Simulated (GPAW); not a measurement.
# BN (Fmm2) in GPAW: notebook

The runs below take BN through dielectric tensor, optical spectrum, with BLYP.

All numbers are computed with GPAW 26.7.0; they aren't measurements. Logs are shortened: lines on timing, memory, paths and dates and some standing lists are left out, and cuts for length are marked. The log counts tension as positive stress, the text compression.

## Step 1: The crystal as given

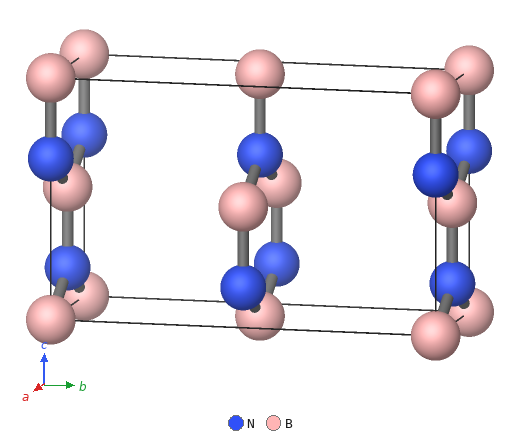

The structure, seen slightly off an axis (nitrogen blue, boron pink).

Measurements of this composition are mostly on another form, of space group No. 194.

## Step 2: Dielectric tensor, BLYP

Input file run.py:

```python
import numpy as np
from ase import Atoms
from ase.dft.bandgap import bandgap
from ase.io import write
from gpaw import GPAW, PW, setup_paths
from gpaw.response.df import DielectricFunction

setup_paths.insert(0, '.')

atoms = Atoms(['N', 'B'],
              cell=[[0.0, 3.49531583, 2.16609124],
                    [1.2516321, 0.0, 2.16609124],
                    [1.2516321, 3.49531583, 0.0]],
              scaled_positions=[[0.66665134, 0.66665134, 0.33334866],
                                [0.00004865, 0.00004865, 0.99995135]],
              pbc=True)

calc = GPAW(mode=PW(550),
            xc='BLYP',
            kpts={'size': (10, 10, 10), 'gamma': True},
            occupations={'name': 'fermi-dirac', 'width': 0.001},
            nbands=11,
            convergence={'density': 1e-06},
            eigensolver={'name': 'davidson', 'niter': 2},
            maxiter=150,
            txt='gpaw.txt')
atoms.calc = calc
energy = atoms.get_potential_energy()
calc.write('gs.gpw')
write('result.traj', atoms)
print(f'Energy: {energy:.6f} eV')
print('Fermi level:', round(calc.get_fermi_level(), 4), 'eV')
print(f'Gap: {bandgap(calc)[0]:.4f} eV, direct: {bandgap(calc, direct=True)[0]:.4f} eV')

for size in [(14, 14, 14), (20, 20, 20)]:
    name = 'x'.join(str(n) for n in size)
    dense = calc.fixed_density(kpts={'size': size, 'gamma': True},
                               nbands=30, convergence={'bands': 24},
                               update_fermi_level=True, txt=f'dense-{name}.txt')
    dense.write(f'{name}.gpw', mode='all')
    df = DielectricFunction(f'{name}.gpw', frequencies=np.array([0.0]), hilbert=False, eta=0.001,
                            ecut=60, nbands=24, intraband=False, txt=f'df-{name}.txt')
    for xc in ['RPA', 'LR0.2', 'ALDA']:
        for direction in ['x', 'y', 'z', [0, 1, 1], [1, 0, 1], [1, 1, 0]]:
            e0, e = df.get_macroscopic_dielectric_constant(xc=xc, direction=direction)
            print(f'{name} {xc} {direction}: {e0:.4f} without, {e:.4f} with local fields')
```

Potentials or basis: PAW data sets generated in the run's folder for this functional, pw.

The run is started by

```
$ gpaw-setup -f BLYP B N
$ OMP_NUM_THREADS=1 python run.py
```

gpaw.txt:

```text
__  _  _
 | _ |_)|_||  |
 |__||  | ||/\| - 26.7.0

Input parameters:
  mode=PW(ecut=550.0),
  convergence={'density': 1e-06},
  eigensolver=Davidson(niter=2),
  kpts=MonkhorstPack(size=(10, 10, 10), gamma=True),
  maxiter=150,
  nbands=11,
  occupations=Occupations(name='fermi-dirac', width=0.001),
  xc=XC(name='BLYP')

Diagonalizing LCAO Hamiltonian
Converting LCAO to pw mode

       N

       B

Atoms  # Å, Bohr magnetons
|   | symbol |        x |        y |        z |    initial magnetic moments |
|---|--------|----------|----------|----------|-----------------------------|
| 0 |      N | 1.251632 | 3.495316 | 2.888055 | ( 0.0000,  0.0000,  0.0000) |
| 1 |      B | 1.251632 | 3.495316 | 0.000211 | ( 0.0000,  0.0000,  0.0000) |

Unit cell  # Å
| periodic |        x |        y |        z |  lengths |    angles |
|----------|----------|----------|----------|----------|-----------|
|      yes | 0.000000 | 3.495316 | 2.166091 | 4.112078 | 80.289625 |
|      yes | 1.251632 | 0.000000 | 2.166091 | 2.501706 | 36.845822 |
|      yes | 1.251632 | 3.495316 | 0.000000 | 3.712656 | 62.864553 |

Number of symmetries: 4
Symmetry operations  # r_c * U_cc + t_c -> r_c
|   | kind |            matrix            |
|---|------|------------------------------|
| 0 |  σ   |  1, 0, 0,  1, 0,-1,  1,-1, 0 |
| 1 |  E   |  1, 0, 0,  0, 1, 0,  0, 0, 1 |
| 2 |  C2  |  0, 1,-1,  1, 0,-1,  0, 0,-1 |
| 3 |  σ   |  0, 1,-1,  0, 1, 0, -1, 1, 0 |

BZ-sampling:
  Number of BZ points: 1000
  Number of IBZ points: 171

  Monkhorst-Pack size: [10, 10, 10]
  Monkhorst-Pack shift: [0.05, 0.05, 0.05]

K-points  # in reciprocal-cell coordinates
|     |                                coordinates |     weight |
|-----|--------------------------------------------|------------|
|   0 | (  0.00000000,   0.00000000,   0.00000000) | 0.00100000 |
|   1 | (  0.00000000,   0.10000000,   0.10000000) | 0.00200000 |
|   2 | (  0.00000000,   0.20000000,   0.20000000) | 0.00200000 |
|   3 | (  0.00000000,   0.30000000,   0.30000000) | 0.00200000 |
|   4 | (  0.00000000,   0.40000000,   0.40000000) | 0.00200000 |
|   5 | (  0.00000000,   0.50000000,   0.50000000) | 0.00100000 |
|   6 | (  0.10000000,  -0.40000000,   0.50000000) | 0.00200000 |
|   7 | (  0.10000000,   0.00000000,   0.10000000) | 0.00200000 |
|   8 | (  0.10000000,   0.10000000,   0.00000000) | 0.00200000 |
|   9 | (  0.10000000,   0.10000000,   0.10000000) | 0.00800000 |
| ... |                                            |            |
| 170 | (  0.50000000,   0.50000000,   0.50000000) | 0.00400000 |

Plane wave coefficients: 574
Cutoff: 550.0 eV

Spin-components: 1 (collinear spins)
Bands:           11
Projectors:      10
Spin-degeneracy: 2
Datatype:        complex128

Density:
  Valence electrons: 8.0
  Components: 1
  Grid points: [24 24 24]
  Charge: 0.0  # |e|

Potential:
  Grid points: [24 24 24]

species:
  N:
    name:    Nitrogen
    Z:       7.0
    valence: 5
    core:    2
    charge:  0.0  # [|e|]
    compensation charges:
      type: gauss
      rc: 0.18  # [Å]
      lmax: 2
    cutoffs:
      filter: 1.11  # [Å]
      core: 0.96  # [Å]
    projectors
    | kind |    occ | energy [eV] | rcut [Å] |
    |------|--------|-------------|----------|
    |   2s |  2.000 |     -18.447 |    0.603 |
    |   2p |  3.000 |      -7.063 |    0.529 |
    |    s |        |       8.764 |    0.603 |
    |    p |        |      20.148 |    0.529 |
    |    d |        |       0.000 |    0.577 |

    Using partial waves for N as LCAO basis

  B:
    name:    Boron
    Z:       5.0
    valence: 3
    core:    2
    charge:  0.0  # [|e|]
    compensation charges:
      type: gauss
      rc: 0.20  # [Å]
      lmax: 2
    cutoffs:
      filter: 1.14  # [Å]
      core: 1.38  # [Å]
    projectors
    | kind |    occ | energy [eV] | rcut [Å] |
    |------|--------|-------------|----------|
    |   2s |  2.000 |      -9.302 |    0.635 |
    |   2p |  1.000 |      -3.537 |    0.635 |
    |    s |        |      17.909 |    0.635 |
    |    p |        |      23.675 |    0.635 |
    |    d |        |       0.000 |    0.635 |

    Using partial waves for B as LCAO basis

Reference energy: -2154.119193  # eV

eigensolver:
  Davidson
  Converge bands: occupied
  niter=2

density mixing:
  MSR1-Mixer
  Pratt-step length: 0.05
  Maximum mixing coefficient: 0.75
  Old densities: 10
  SVD Regularization: 0.005
  Good broyden scale: 1.0
  Trust region scale: 1.0
  Backstep threshold: 4.0
  History deletion threshold: 6.0
  Fourier metric: weight=20.0, sigma=0.015

occupation numbers:
  Fermi-Dirac:
    width: 0.0010  # eV

poisson solver:
  ecut: 4400.0  # eV

xc functional:
  name: BLYP with 2 nearest neighbor stencil

convergence criteria:
- Maximum integral of absolute [dens]ity change: 1e-06 electrons / valence electron
- Maximum [total energy] change in last 3 cyles: 0.0005 eV / valence electron
- Maximum integral of absolute [eigenst]ate change: 4e-08 eV^2 / valence electron
maximum number of iterations: 150

SCF iterations
|iter     | |      energy | eigst |  dens |
|---------|-|-------------|-------|-------|
|iter:   1| |  -18.156415 | +0.47 |       |
|iter:   2| |  -17.796957 | -1.24 | -0.62 |
|iter:   3| |  -16.403553 | -0.97 | -0.67 |
|iter:   4| |  -16.386006 | -2.38 | -1.34 |
|iter:   5| |  -16.386649 | -3.09 | -1.69 |
|iter:   6| |  -16.386808c| -4.26 | -2.29 |
|iter:   7| |  -16.386813c| -5.37 | -3.28 |
|iter:   8| |  -16.386813c| -6.31 | -3.92 |
|iter:   9| |  -16.386813c| -7.32 | -4.84 |
|iter:  10| |  -16.386813c| -8.25c| -5.62 |
|iter:  11| |  -16.386813c| -9.18c| -6.31c|

Converged in 11 steps
Energy contributions relative to reference atoms: (reference = -2154.119193)

Energy contributions:
  Kinetic:          16.388120
  Coulomb:         -15.951590
  Zero:             -0.040895
  External:          0.000000
  Xc:              -16.782448
  Entropy:          -0.000000
  Spinorbit:         0.000000
  ----------------------------
  Free energy:     -16.386813
  Extrapolated:    -16.386813

dipole moment: (0.000000, 0.000000, -5.777075)  # |e|*Ang

Fermi level: 4.409
Eigenvalues  # (at kpt = [0.000, 0.000, 0.000])
| band index |      eig [eV] | occ [0-2] |
|------------|---------------|-----------|
|          0 |       -13.817 |     2.000 |
|          1 |        -0.425 |     2.000 |
|          2 |         2.516 |     2.000 |
|          3 |         2.516 |     2.000 |
|          4 |         8.870 |     0.000 |
|          5 |        15.600 |     0.000 |
|          6 |        15.657 |     0.000 |
|          7 |        16.972 |     0.000 |
|          8 |        18.527 |     0.000 |
|          9 |        29.879 |     0.000 |
|         10 |        30.657 |     0.000 |

Gap: 3.938 eV
Transition (v -> c):
  (s=0, k=158, n=3, [0.50, 0.40, -0.20]) -> (s=0, k=5, n=4, [0.00, 0.50, 0.50])
Direct/indirect transitions are different
Direct gap: 4.777 eV
Transition at: (s=0, k=3, n=3, [0.00, 0.30, 0.30])
# Writing to gs.gpw (mode='')
```

Run time: 9.5 min. Hardware: 1 thread of Intel Xeon 6975P-C (Granite Rapids), shared host; peak memory 0.94 GiB.

Results:

* Free energy: -16.3868 eV
* Band gap on the k mesh: 3.94 eV, indirect (least direct gap 4.78 eV)
* Electronic dielectric tensor (diagonal): 4.39, 2.30, 4.40

Electronic dielectric tensor:
```
4.39 0.00 0.00
0.00 2.30 0.00
0.00 0.00 4.40
```

Caveat: the long-wavelength limit can be off by a per cent or two; the program warned that so skewed a cell can give wrong results. A k mesh can miss the band edges.

## Step 3: Optical spectrum, BLYP

Input file run.py:

```python
from ase import Atoms
from ase.dft.bandgap import bandgap
from ase.io import write
from gpaw import GPAW, PW, setup_paths
from gpaw.response.df import DielectricFunction

setup_paths.insert(0, '.')

atoms = Atoms(['N', 'B'],
              cell=[[0.0, 3.49531583, 2.16609124],
                    [1.2516321, 0.0, 2.16609124],
                    [1.2516321, 3.49531583, 0.0]],
              scaled_positions=[[0.66665134, 0.66665134, 0.33334866],
                                [0.00004865, 0.00004865, 0.99995135]],
              pbc=True)

calc = GPAW(mode=PW(550),
            xc='BLYP',
            kpts={'size': (10, 10, 10), 'gamma': True},
            occupations={'name': 'fermi-dirac', 'width': 0.001},
            nbands=11,
            convergence={'density': 1e-06},
            eigensolver={'name': 'davidson', 'niter': 2},
            maxiter=150,
            txt='gpaw.txt')
atoms.calc = calc
energy = atoms.get_potential_energy()
calc.write('gs.gpw')
write('result.traj', atoms)
print(f'Energy: {energy:.6f} eV')
print('Fermi level:', round(calc.get_fermi_level(), 4), 'eV')
print(f'Gap: {bandgap(calc)[0]:.4f} eV, direct: {bandgap(calc, direct=True)[0]:.4f} eV')

dense = calc.fixed_density(kpts={'size': (22, 22, 22), 'gamma': True},
                           nbands=26, convergence={'bands': 20},
                           update_fermi_level=True, txt='dense.txt')
dense.write('dense.gpw', mode='all')

df = DielectricFunction('dense.gpw', frequencies={'type': 'nonlinear', 'domega0': 0.05, 'omega2': 10},
                        eta=0.15, ecut=60, nbands=20, intraband=False, txt='df.txt')
for direction in ['x', 'y', 'z']:
    df.get_dielectric_function(xc='RPA', direction=direction, filename=f'df_{direction}.csv')
    e0, e = df.get_macroscopic_dielectric_constant(xc='RPA', direction=direction)
    print(f'{direction}: static eps {e0:.4f} without, {e:.4f} with local fields')
```

Potentials or basis: PAW data sets generated in the run's folder for this functional, pw.

The run is started by

```
$ gpaw-setup -f BLYP B N
$ OMP_NUM_THREADS=1 python run.py
```

gpaw.txt:

```text
__  _  _
 | _ |_)|_||  |
 |__||  | ||/\| - 26.7.0

Input parameters:
  mode=PW(ecut=550.0),
  convergence={'density': 1e-06},
  eigensolver=Davidson(niter=2),
  kpts=MonkhorstPack(size=(10, 10, 10), gamma=True),
  maxiter=150,
  nbands=11,
  occupations=Occupations(name='fermi-dirac', width=0.001),
  xc=XC(name='BLYP')

Diagonalizing LCAO Hamiltonian
Converting LCAO to pw mode

       N

       B

Atoms  # Å, Bohr magnetons
|   | symbol |        x |        y |        z |    initial magnetic moments |
|---|--------|----------|----------|----------|-----------------------------|
| 0 |      N | 1.251632 | 3.495316 | 2.888055 | ( 0.0000,  0.0000,  0.0000) |
| 1 |      B | 1.251632 | 3.495316 | 0.000211 | ( 0.0000,  0.0000,  0.0000) |

Unit cell  # Å
| periodic |        x |        y |        z |  lengths |    angles |
|----------|----------|----------|----------|----------|-----------|
|      yes | 0.000000 | 3.495316 | 2.166091 | 4.112078 | 80.289625 |
|      yes | 1.251632 | 0.000000 | 2.166091 | 2.501706 | 36.845822 |
|      yes | 1.251632 | 3.495316 | 0.000000 | 3.712656 | 62.864553 |

Number of symmetries: 4
Symmetry operations  # r_c * U_cc + t_c -> r_c
|   | kind |            matrix            |
|---|------|------------------------------|
| 0 |  σ   |  1, 0, 0,  1, 0,-1,  1,-1, 0 |
| 1 |  E   |  1, 0, 0,  0, 1, 0,  0, 0, 1 |
| 2 |  C2  |  0, 1,-1,  1, 0,-1,  0, 0,-1 |
| 3 |  σ   |  0, 1,-1,  0, 1, 0, -1, 1, 0 |

BZ-sampling:
  Number of BZ points: 1000
  Number of IBZ points: 171

[... 102 lines left out ...]
  History deletion threshold: 6.0
  Fourier metric: weight=20.0, sigma=0.015

occupation numbers:
  Fermi-Dirac:
    width: 0.0010  # eV

poisson solver:
  ecut: 4400.0  # eV

xc functional:
  name: BLYP with 2 nearest neighbor stencil

convergence criteria:
- Maximum integral of absolute [dens]ity change: 1e-06 electrons / valence electron
- Maximum [total energy] change in last 3 cyles: 0.0005 eV / valence electron
- Maximum integral of absolute [eigenst]ate change: 4e-08 eV^2 / valence electron
maximum number of iterations: 150

SCF iterations
|iter     | |      energy | eigst |  dens |
|---------|-|-------------|-------|-------|
|iter:   1| |  -18.156415 | +0.47 |       |
|iter:   2| |  -17.796957 | -1.24 | -0.62 |
|iter:   3| |  -16.403553 | -0.97 | -0.67 |
|iter:   4| |  -16.386006 | -2.38 | -1.34 |
|iter:   5| |  -16.386649 | -3.09 | -1.69 |
|iter:   6| |  -16.386808c| -4.26 | -2.29 |
|iter:   7| |  -16.386813c| -5.37 | -3.28 |
|iter:   8| |  -16.386813c| -6.31 | -3.92 |
|iter:   9| |  -16.386813c| -7.32 | -4.84 |
|iter:  10| |  -16.386813c| -8.25c| -5.62 |
|iter:  11| |  -16.386813c| -9.18c| -6.31c|

Converged in 11 steps
Energy contributions relative to reference atoms: (reference = -2154.119193)

Energy contributions:
  Kinetic:          16.388120
  Coulomb:         -15.951590
  Zero:             -0.040895
  External:          0.000000
  Xc:              -16.782448
  Entropy:          -0.000000
  Spinorbit:         0.000000
  ----------------------------
  Free energy:     -16.386813
  Extrapolated:    -16.386813

dipole moment: (0.000000, 0.000000, -5.777075)  # |e|*Ang

Fermi level: 4.409
Eigenvalues  # (at kpt = [0.000, 0.000, 0.000])
| band index |      eig [eV] | occ [0-2] |
|------------|---------------|-----------|
|          0 |       -13.817 |     2.000 |
|          1 |        -0.425 |     2.000 |
|          2 |         2.516 |     2.000 |
|          3 |         2.516 |     2.000 |
|          4 |         8.870 |     0.000 |
|          5 |        15.600 |     0.000 |
|          6 |        15.657 |     0.000 |
|          7 |        16.972 |     0.000 |
|          8 |        18.527 |     0.000 |
|          9 |        29.879 |     0.000 |
|         10 |        30.657 |     0.000 |

Gap: 3.938 eV
Transition (v -> c):
  (s=0, k=158, n=3, [0.50, 0.40, -0.20]) -> (s=0, k=5, n=4, [0.00, 0.50, 0.50])
Direct/indirect transitions are different
Direct gap: 4.777 eV
Transition at: (s=0, k=3, n=3, [0.00, 0.30, 0.30])
# Writing to gs.gpw (mode='')
```

df.txt:

```text
NonLinearFrequencyDescriptor(from 0.000 to 68.488 eV, 358 points)
NonLinearFrequencyDescriptor(from 0.000 to 68.488 eV, 358 points)

Calculating chi0 body with:
    Ground state adapter containing:
    Number of spins: 1
    Number of kpoints: 10648
    Number of irreducible kpoints: 1530
    Number of completely occupied states: 4
    Number of partially occupied states: 4

    Linear response parametrization:
    q_c: [0.0, 0.0, 0.0]
    Number of frequency points: 358
    Planewave cutoff: 60.0
    Number of bands: 20
    Number of planewaves: 27
    Broadening (eta): 0.15

Integrating chi0 body.

Symmetries of q_c:
    Direct symmetries (Uq -> q): 4
    Indirect symmetries (TUq -> q): 4
In total 8 allowed symmetries.

Integral kind: spectral function

Calculating chi0 optical extensions with:
    Ground state adapter containing:
    Number of spins: 1
    Number of kpoints: 10648
    Number of irreducible kpoints: 1530
    Number of completely occupied states: 4
    Number of partially occupied states: 4

    Linear response parametrization:
    Number of frequency points: 358
    Planewave cutoff: 60.0
    Number of bands: 20
    Number of planewaves: 27
    Broadening (eta): 0.15
Integrating chi0 head and wings.

Symmetries of q_c:
    Direct symmetries (Uq -> q): 4
    Indirect symmetries (TUq -> q): 4
In total 8 allowed symmetries.

Integral kind: spectral function wings

Finished calculating chi0
```

It took 7.2 min on 1 thread of Intel Xeon 6975P-C (Granite Rapids), shared host; peak memory 0.91 GiB.

What came out:

```yaml
Free_energy: -16.3868 eV
Band_gap_on_the_k_mesh: 3.94 eV, indirect (least direct gap 4.78 eV)
```

Dielectric function (mean over the directions given):
| energy (eV) | real part | imaginary part |
| --- | --- | --- |
| 0.25 | 3.70 | 0.00 |
| 1.15 | 3.76 | 0.02 |
| 2.18 | 3.96 | 0.04 |
| 3.17 | 4.38 | 0.09 |
| 4.16 | 5.52 | 0.34 |
| 5.16 | 6.26 | 4.44 |
| 6.15 | 0.55 | 4.52 |
| 7.12 | 0.62 | 1.88 |
| 8.16 | 1.40 | 0.99 |
| 9.18 | 2.34 | 0.79 |
| 10.06 | 2.34 | 1.65 |
| 11.09 | 2.16 | 1.27 |
| 12.08 | 2.82 | 1.10 |
| 13.00 | 4.50 | 1.76 |
| 14.10 | 2.73 | 5.06 |
| 15.13 | 0.49 | 3.97 |
| 16.21 | -0.33 | 2.65 |
| 17.36 | -0.24 | 1.76 |
| 18.58 | -0.06 | 1.37 |
| 19.87 | 0.02 | 1.14 |

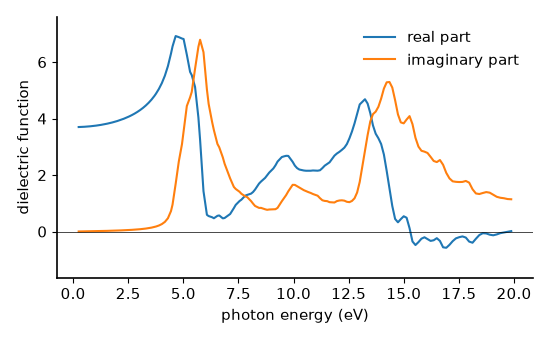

The dielectric function.

Caveat: the long-wavelength limit can be off by a per cent or two; independent-particle spectra lack excitons; the program warned that so skewed a cell can give wrong results. A k mesh can miss the band edges.
